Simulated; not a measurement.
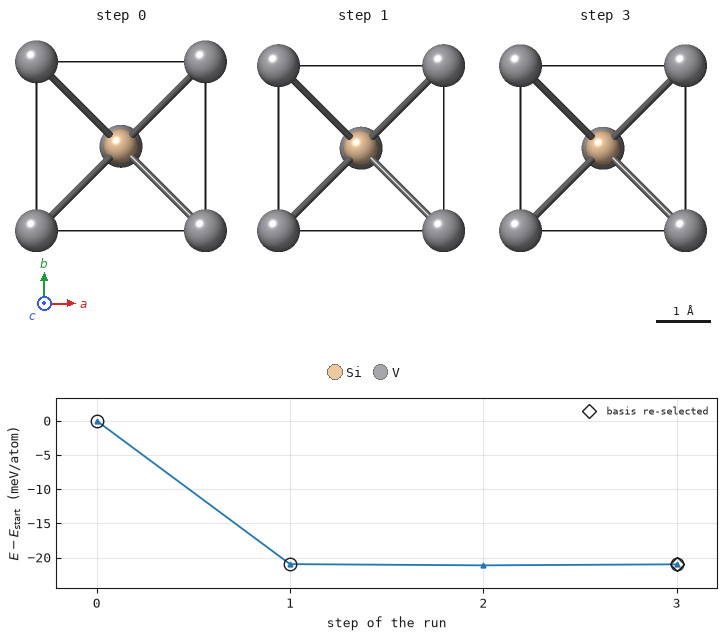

Frames of a relaxation of a crystal of VSi$_{2}$ (a generated structure, set up in I4/mmm) (coarse preliminary run), marked on the history of the run. The picture is a ball-and-stick view of the conventional cell (2 times the calculation's cell), seen along the c axis. Lengths and directions refer to the drawn axes.

Case: Mo → V on all its sites, cell and atoms relaxed.

These are results of DFT PBEsol, scalar-relativistic, plane waves, PAW, not measurements. Set-up: plane-wave cutoff 420 eV; k-point mesh 8 × 8 × 8; occupations gaussian; smearing width 0.1 eV; no spin polarisation; cell and atoms relaxed; force threshold 0.05 eV/Å; at most 60 steps.

Question: Describe the path.

Answer: No atom moves by more than 0.005 Å relative to the cell. The drawn cell changes as follows: a = b 3.184 → 3.111 Å (−2.3 %), c 7.808 → 7.752 Å (−0.7 %); the volume changes by −5.3 %. Near-neighbour distances that change, for instance: Si–V 2.594 → 2.543 Å, Si–Si 2.614 → 2.567 Å, Si–Si 2.576 → 2.552 Å, Si–V 2.616 → 2.600 Å. The space group stays I4/mmm (No. 139). Over 2 accepted moves (3 points after the start) the energy falls by 21.0 meV per atom. Largest force component: 0.059 eV/Å at the start, 0.0094 eV/Å at the end. The pressure goes from −8.62 to 0.06 GPa. At 1 point the geometry stayed and the basis and grid were re-selected for the new cell (energy shift of 0.2 meV per atom at most each time). Energy changes below include the shifts from bases selected anew. From step 0 to 1: volume −4.9 %, energy −21.0 meV per atom. From step 1 to 3: volume −0.4 %, energy 0.0 meV per atom.

| step | E − E(0), meV/atom | largest force component, eV/Å | pressure, GPa | volume, Å³/atom | note |
| --- | --- | --- | --- | --- | --- |
| 0 | 0.00 | 0.0588 | -8.62 | 13.195 |  |
| 1 | -20.96 | 0.0490 | -0.69 | 12.550 |  |
| 2 | -21.14 | 0.0096 | 0.08 | 12.502 |  |
| 3 | -20.99 | 0.0094 | 0.06 | 12.502 | same geometry, new basis |

Cost: the PBEsol cell relaxation behind this (3 atoms in its input) took 5.1 s on one thread of Intel Xeon 6975P-C (Granite Rapids), with a peak memory of 0.41 GiB. The command was `dft run input.yaml --threads 1 --pin off --max-ram 2560MiB --backend cpu --events-out ev --progress --plain --runs-dir out`. The host was shared, so the time is rough. The program was a development build.
